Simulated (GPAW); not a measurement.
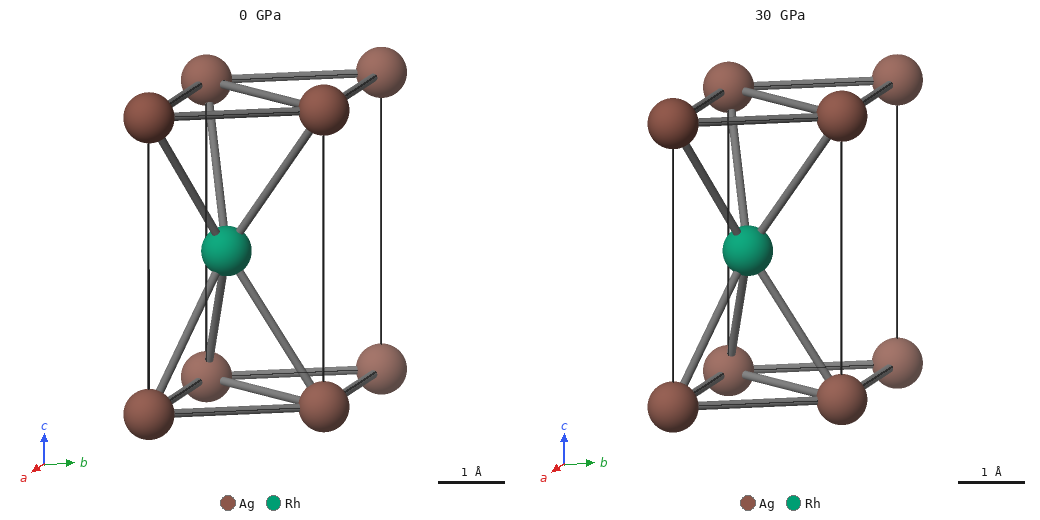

AgRh, space group P-6m2 (No. 187), relaxed (cell and atoms) under a series of hydrostatic pressures; the conventional cell is drawn at the lowest and the highest, to one scale (sticks follow a distance rule). The start was a structure listed in the Materials Project. It needn't be the stable form of this composition.

Alike in all runs: GPAW 26.7.0; functional PBEsol; potentials PAW data sets generated in the run's folder for this functional; cutoff 600 eV; k mesh 8 × 8 × 4 on the run's cell of 2 atoms; occupations fermi-dirac, width 0.05 eV; no spin polarisation; no spin-orbit coupling.

| pressure (GPa) | volume (Å³/atom) | a (Å) | c (Å) |
| --- | --- | --- | --- |
| -0.1 | 15.106 | 2.734 | 4.667 |
| 1.9 | 14.946 | 2.725 | 4.647 |
| 5.0 | ? | ? | ? |
| 10.1 | 14.398 | 2.694 | 4.581 |
| 20.0 | 13.861 | 2.663 | 4.513 |
| 30.1 | 13.421 | 2.637 | 4.458 |

### What equation of state do the given rows imply, and what volume does it predict for the missing row?

The fit gives V0 = 15.10 Å³/atom, B0 = 186 GPa and B0′ = 5.4, which puts the volume at 5.0 GPa at 14.73 Å³/atom. The run gave volume 14.728 Å³/atom; a 2.713 Å; c 4.621 Å.

### Which axis yields most up to 30 GPa?

The c axis: a −3.6 %, c −4.5 %, against −11.2 % in volume.

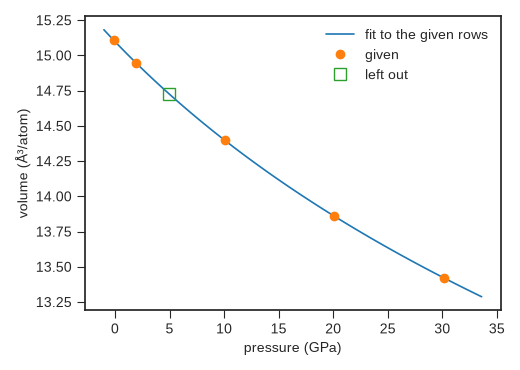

Volume against pressure, with the fit. The structure was kept in its own symmetry, so a change to another phase within this range wouldn't be seen.

Caveat: later steps reuse the first step's grids.

Cost: 6 timed runs behind this (PBEsol cell relaxation; inputs of 2 atoms) took 76 to 88 s of wall time each (median 85 s), on one thread of Arm Neoverse V2. The hosts were shared with other jobs.
